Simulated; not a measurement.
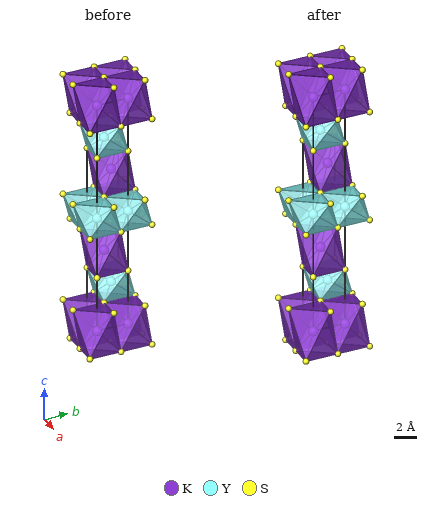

Left: a symmetric starting cell of KYS2. Right: the same structure after one change, at the same scale. Style: polyhedral. Shown: the conventional cell (3 times the calculation's cell), slightly off an axis. Lengths and directions refer to the drawn axes.

Level of theory: DFT PBE, scalar-relativistic, plane waves, PAW. Settings: plane-wave cutoff 420 eV; k-point mesh 9 × 9 × 9; occupations gaussian; smearing width 0.02 eV; no spin polarisation.

Q: Which change leads from the left to the right?

A: The cell is strained by +3.9 % along c and +2.4 % across it (volume +8.9 %) and the S atoms are displaced by 0.09 Å relative to the cell. No relaxation follows. The starting cell wasn't computed here and needn't be at equilibrium, so pressure and forces aren't due to the change alone.

Q: How do the computed properties respond?

A: The pressure is −1.8 GPa (not all of it need come from the change, since the unchanged cell can be under pressure at this level too). The principal stresses (compression positive) are −1.9 GPa along c and −1.7 GPa across it. The largest forces, 0.24 eV/Å, act on 2 S atoms of the calculation's cell. The forces point straight back along the displacements (cosine −1.00). Some distances before and after: K–S 3.174 → 3.334 Å, S–Y 2.755 → 2.786 Å. The space group stays R-3m (No. 166).

The PBE single point behind this (4 atoms in its input) took 4.6 s of wall time on one thread (processor not recorded). The command was `dft run input.yaml --threads 1 --pin off --max-ram 1331MiB --backend cpu --events-out ev --progress --plain --runs-dir out`. The program was a development build.
